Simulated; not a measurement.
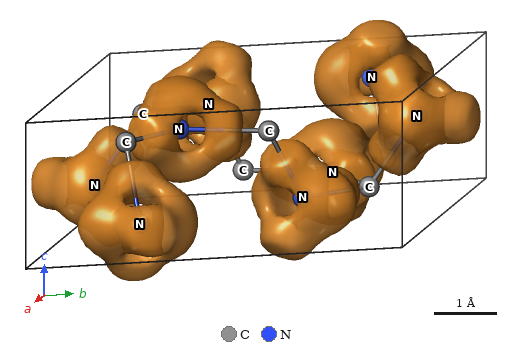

Figure. C3N4. Isosurface of the ELF at 0.7 (orange), seen slightly off an axis. Only the valence region is drawn (cores and ρ < 0.01 e/Å³ removed). Sticks mark near contacts.

Space group P6₃/m; a structure from a database of computed crystals, not necessarily the ambient phase.

The calculation used DFT PBE, scalar-relativistic, plane waves, PAW.

Core electrons are frozen (PAW), and the valence fields are smoothed inside the atomic spheres.

Input

```
crystal:
  lattice:
    - [6.4505262668, 0.0, 0.0]
    - [-3.2252631334, 5.5863196149, 0.0]
    - [0.0, 0.0, 2.42314]
  atoms:
    - { symbol: C, position: [0.773245, 0.594905, 0.75] }
    - { symbol: C, position: [0.405095, 0.17834, 0.75] }
    - { symbol: C, position: [0.82166, 0.226755, 0.75] }
    - { symbol: C, position: [0.226755, 0.405095, 0.25] }
    - { symbol: C, position: [0.594905, 0.82166, 0.25] }
    - { symbol: C, position: [0.17834, 0.773245, 0.25] }
    - { symbol: "N", position: [0.033307, 0.70342, 0.75] }
    - { symbol: "N", position: [0.29658, 0.329887, 0.75] }
    - { symbol: "N", position: [0.670113, 0.966693, 0.75] }
    - { symbol: "N", position: [0.966693, 0.29658, 0.25] }
    - { symbol: "N", position: [0.70342, 0.670113, 0.25] }
    - { symbol: "N", position: [0.329887, 0.033307, 0.25] }
    - { symbol: "N", position: [0.66666667, 0.33333333, 0.75] }
    - { symbol: "N", position: [0.33333333, 0.66666667, 0.25] }
basis:
  ecutwfc: 420
kpoints:
  mp_grid: { grid: [6, 6, 10] }
hamiltonian:
  xc: pbe
scf:
  occupations: { method: gaussian, width: 0.02 }
output:
  forces: true
  stress: true
  eigenvalues: true
  write_density: true
  write_potential: true
  elf: true
  volumetric_format: npy
relax:
  adjacent_minimum: "off"
  f_tol: 0.005
  max_steps: 80
  cell: { stress_tol: 0.05 }
```

Run with:

```sh
dft run input.yaml --threads 4 --pin off --max-ram 9216MiB --backend cpu --events-out ev --progress --plain --runs-dir out
```

Below, planes, directions and counts refer to the conventional cell (a = 6.45 Å, b = 6.45 Å, c = 2.42 Å, α = 90.00°, β = 90.00°, γ = 120.00°).

The fields are those of the relaxed geometry.

Describe the localisation domains.

Answer. At this value the surface marks out eight regions on N in which the atom's valence shell and bonds are merged, counted in one cell of 14 atoms. Any copies at cell faces, edges or corners count once. Along the contacts the grid gives the following. C–N (1.46 Å): the ELF peaks at about 0.90 between the atoms; a covalent bond.

Metal or insulator at this level of theory?

Answer. It is gapped, with a Kohn–Sham gap of 3.3 eV on the k-point mesh, an upper bound to the gap of this method.

The PBE cell relaxation behind this (14 atoms in its input) took 23 s of wall time on 4 threads of Arm Neoverse V1, with a peak memory of 0.51 GiB. The host was shared, and the program was a development build.
